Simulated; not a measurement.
**Zr$_{16}$BO$_{32}$ (cell with a defect): density, localisation and related maps**

Zr$_{16}$BO$_{32}$ (cell with a defect), 49 atoms, a = 8.96 Å, b = 8.96 Å, c = 8.96 Å, α = 107.78°, β = 110.32°, γ = 110.32°.

Spin-polarised.

Level of theory: DFT PBE, scalar-relativistic, plane waves, PAW.

The density is the valence pseudo-density of a PAW calculation; it isn't the true density close to the nuclei.

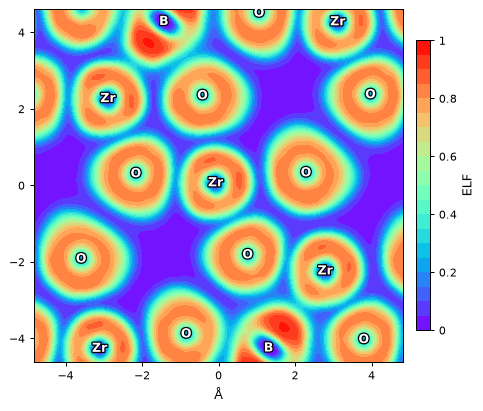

Figure 1. Electron localisation function on the (100) plane of the calculation cell.

What does the map show?

- The plane passes through Zr, O and B nuclei.
- Zr–O (2.06 Å): the ELF peaks at about 0.85 in the valence shell of O, 0.6 Å from its nucleus, and drops to about 0.25 between the two atoms (no localised pair shows between them).
- Zr–B (2.49 Å): the ELF peaks at about 0.95 in the valence shell of B, 0.7 Å from its nucleus, and is about 0.40 at the midpoint.
- Zr–O (2.09 Å): the ELF peaks at about 0.85 in the valence shell of O, 0.6 Å from its nucleus, and drops to about 0.25 between the two atoms: no shared electron pair shows on this line.
- Zr–O (2.30 Å): the ELF peaks at about 0.85 in the valence shell of O, 0.6 Å from its nucleus, and drops to about 0.15 between the two atoms (no localised pair shows between them).
- The features right at Zr lie inside the PAW spheres, where the map follows smoothed inner orbitals and isn't to be read closely.

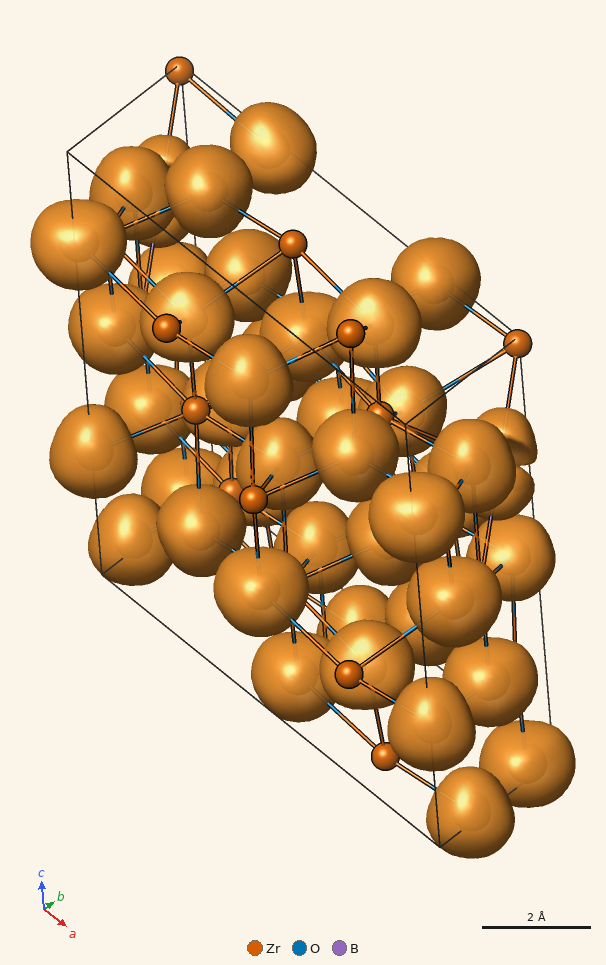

Figure 2. Isosurface of the ELF at 0.7 (orange), seen slightly off an axis. Core shells and regions of very low density are left out. Sticks mark near contacts.

Where are the electrons localised?

The surface consists of two lobes of the valence shell of B pointing towards Zr (polar bonds) and 32 regions wrapped around O (the valence shell of each), counted in one cell of 49 atoms. Any copies at cell faces, edges or corners count once. Along the contacts the grid gives the following. Zr–O (2.04 Å): the ELF peaks at about 0.85 in the valence shell of O, 0.6 Å from its nucleus, and drops to about 0.25 between the two atoms; no shared electron pair shows on this line.

Does the calculation make it a metal, or give it a gap?

It is gapped, with a Kohn–Sham gap of 0.75 eV on the k-point mesh, an upper bound to the gap of this method.

Cost: the PBE relaxation behind this (49 atoms in its input) took 8 min of wall time on 4 threads of Arm Neoverse V1, with a peak memory of 2.9 GiB. The command was `dft run input.yaml --threads 4 --pin off --max-ram 6144MiB --backend cpu --events-out ev --progress --plain --runs-dir out`. The host was shared, so the time is rough. The program was a development build.
